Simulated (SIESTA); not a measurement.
# CaC2: 7 runs along one coordinate

System: CaC2 (3 atoms in the cell).
Method: Kohn-Sham DFT of a periodic cell, PBEsol, PseudoDojo 0.4 standard, converted to PSML, no spin polarisation (SIESTA 5.4.2).

The 7 runs differ only in the geometry, by an even scaling of the cell at fixed fractional positions. The structure derives from a Materials Project entry.

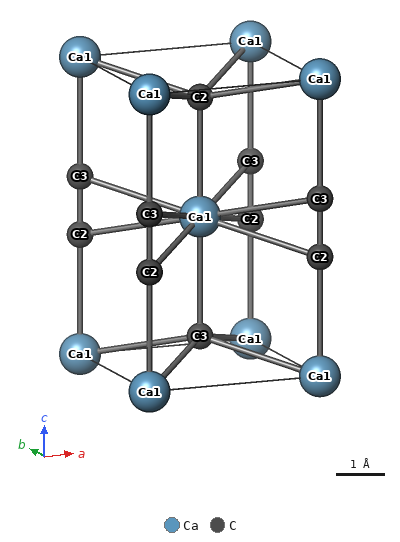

Figure 1. The structure of run 4 (ball-and-stick view of the cell 2 times as large as that of the calculation, set on its symmetry axes, seen slightly off an axis; atoms are numbered from 1 in the order of the input). An atom can appear more than once, as a periodic image.

**Input of run 4**
```
SystemName                      CaC2
SystemLabel                     CaC2
NumberOfSpecies                 2
NumberOfAtoms                   3
%block ChemicalSpeciesLabel
  1  20 Ca
  2   6 C
%endblock ChemicalSpeciesLabel

LatticeConstant                 1.0 Ang
%block LatticeVectors
    -1.9342985994     1.9342985994     3.2021112425
     1.9342985994    -1.9342985994     3.2021112425
     1.9342985994     1.9342985994    -3.2021112425
%endblock LatticeVectors
AtomicCoordinatesFormat         Fractional
%block AtomicCoordinatesAndAtomicSpecies
     0.0000000000     0.0000000000     0.0000000000  1  Ca
     0.4021072800     0.4021072800     0.0000000000  2  C
     0.5978927200     0.5978927200     0.0000000000  2  C
%endblock AtomicCoordinatesAndAtomicSpecies

%block kgrid.MonkhorstPack
   10   0   0  0.0
    0  10   0  0.0
    0   0  10  0.0
%endblock kgrid.MonkhorstPack
XC.Functional                   GGA
XC.Authors                      PBEsol
PAO.BasisSize                   DZP
PAO.EnergyShift                 0.003 Ry
Mesh.Cutoff                     800 Ry
OccupationFunction              FD
ElectronicTemperature           0.05 eV
MaxSCFIterations                120
SCF.MustConverge                false
SCF.Mixer.Method                Pulay
SCF.Mixer.Weight                0.25
SCF.Mixer.History               8
SCF.DM.Tolerance                5.0e-05
SCF.H.Tolerance                 1.0e-03 eV
WriteForces                     true
Charge.Mulliken                 end
Charge.Hirshfeld                end
Charge.Voronoi                  end
SaveRho                         true
SaveElectrostaticPotential      true
%block PAO.Basis
  Ca 5
  n=3 0 2
    3.547 0.000
  n=4 0 2
    9.500 0.000
  n=3 1 2
    4.089 0.000
  n=4 1 1
    9.500
  n=3 2 1
    7.000
%endblock PAO.Basis
```

Command:
```bash
siesta CaC2.fdf > CaC2.out 2>&1
```

Run 3 has the same physical settings and fractional positions; its lattice vectors (Å) are:
```
  -1.921316    1.921316    3.180620
   1.921316   -1.921316    3.180620
   1.921316    1.921316   -3.180620
```

**Results, with one run withheld**

```csv
run,volume per atom (Å³),"free energy per atom, from the lowest run given (meV)",pressure (GPa),gap on the mesh (eV)
1,15.016,36.57,9.26,1.10
2,15.335,20.67,6.74,1.15
3,15.655,?,?,?
4,15.974,2.78,2.37,1.24
5,16.294,0.00,0.45,1.27
6,16.613,0.86,−1.28,1.31
7,16.933,5.01,−2.86,1.34
```

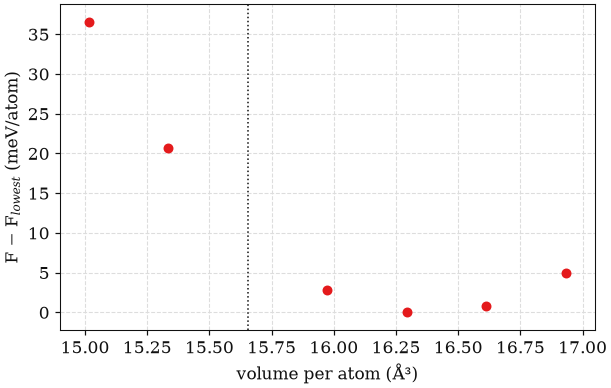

Figure 2. Free energy per atom of the runs given; the dotted line marks run 3.

Fit the runs given and predict run 3.

A cubic polynomial in V^(−2/3) (the Birch–Murnaghan form), fitted to the 6 runs given, misses them by at most 0.01 meV per atom. With x = V^(−2/3) − 0.15747 Å⁻², it reads F = 2.3705 + 2072.8 x + 4.3233e+05 x² − 3.2212e+05 x³ (meV per atom). At run 3 it gives 9.52 meV per atom, and the run itself gives 9.55. The slope of the fit gives a pressure −dF/dV of 4.45 GPa there, and the run prints 4.46 GPa. The fit has its minimum at 16.375 Å³ per atom, where V d²F/dV² gives 90.9 GPa. Cell shape and fractional positions are held, so this is the stiffness under even scaling; the relaxed bulk modulus wasn't computed. The gap on the mesh goes, without turning, from 1.10 eV in run 1 to 1.34 eV in run 7; run 3 has 1.19 eV. These are gaps of this functional on this mesh, which can miss the band edges; they aren't the measured gap.

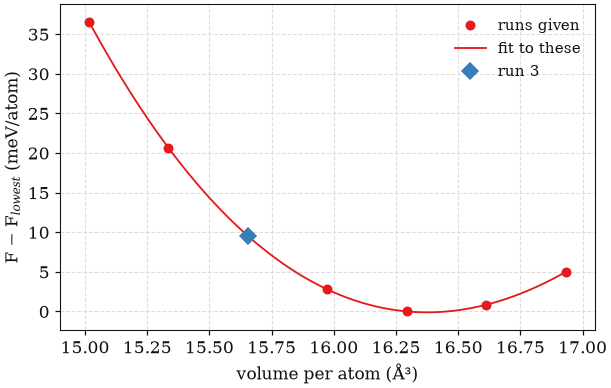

Figure 3. The fit and the withheld run.

**Some lines of the output (run 3)**
```
[...]
outcell: Cell volume (Ang**3)        :     46.9645
stepf: Fermi-Dirac step function
siesta: Etot    =     -1375.504824
siesta: FreeEng =     -1375.504824
        iscf     Eharris(eV)        E_KS(eV)     FreeEng(eV)     dDmax    Ef(eV) dHmax(eV)
siesta: E_KS(eV) =            -1377.2554
siesta: E_KS - E_eggbox =     -1377.2554
siesta: Etot    =     -1377.255412
siesta: FreeEng =     -1377.255412
siesta:         Fermi =      -7.576638
siesta: Cell volume =         46.964480 Ang**3
    Orbital volume contribution        =           3.130607 eV
```

Notes: Points of doubt noted for this run: mulliken charges of long orbitals. With a small basis of atomic orbitals these values can differ much from converged plane-wave results.

Run times: 7 timed runs behind this (PBEsol single point; inputs of 3 atoms) took 49 to 61 s of wall time each (median 53 s), on one thread of AMD EPYC 9R45 (Zen 5). The hosts were shared with other jobs, which can slow a run.
